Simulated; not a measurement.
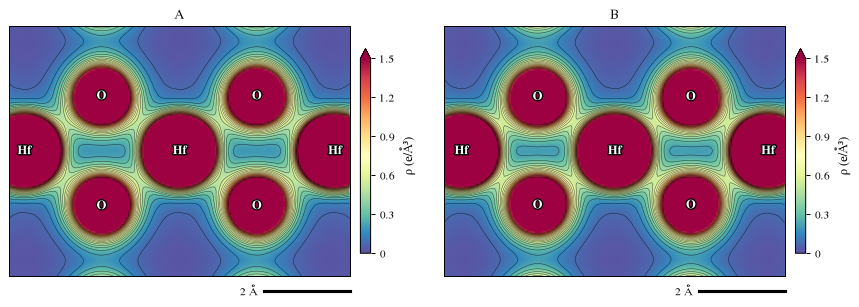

HfO₂. The valence charge density (pseudo) of two cells that differ in size, on the (11̄0) plane of each (indices in the axes of the calculation cell), at one length scale and on one colour scale: A has 11.4 Å³ an atom and B 10.9.

Theory: Kohn-Sham DFT of a periodic cell, rPW86-PBE with rVV10, built-in PAW.

In a PAW calculation such maps are meaningful between the atoms, not at the nuclei.

The larger cell:

```yaml
crystal:
  lattice:
    - [0.00000, 2.57444, 2.57444]
    - [2.57444, 0.00000, 2.57444]
    - [2.57444, 2.57444, 0.00000]
  atoms:
    - { symbol: Hf, position: [0.00000, 0.00000, 0.00000] }
    - { symbol: O, position: [0.75000, 0.75000, 0.75000] }
    - { symbol: O, position: [0.25000, 0.25000, 0.25000] }
```

The smaller cell: a = 3.593 Å, b = 3.593 Å, c = 3.593 Å, α = 60.00°, β = 60.00°, γ = 60.00°.

What does the compression do to the bonding and the properties?

Answer. From the larger cell to the smaller, the shortest Hf–O contact goes from 2.23 to 2.20 Å, and the density at its midpoint from 0.52 to 0.56 e/Å³; the pressure goes from −4.0 to 6 GPa; the Kohn–Sham gap goes from 3.7 eV to 3.8 eV.

Run times: two timed runs behind this (inputs of 3 atoms) needed 1.6 s of wall time each, on 2 threads of Arm Neoverse V1. Launch command: `dft run input.yaml --threads 2 --pin off --max-ram 5120MiB --backend cpu --events-out ev --progress --plain --runs-dir out`. The hosts were shared, and the program was a development build.
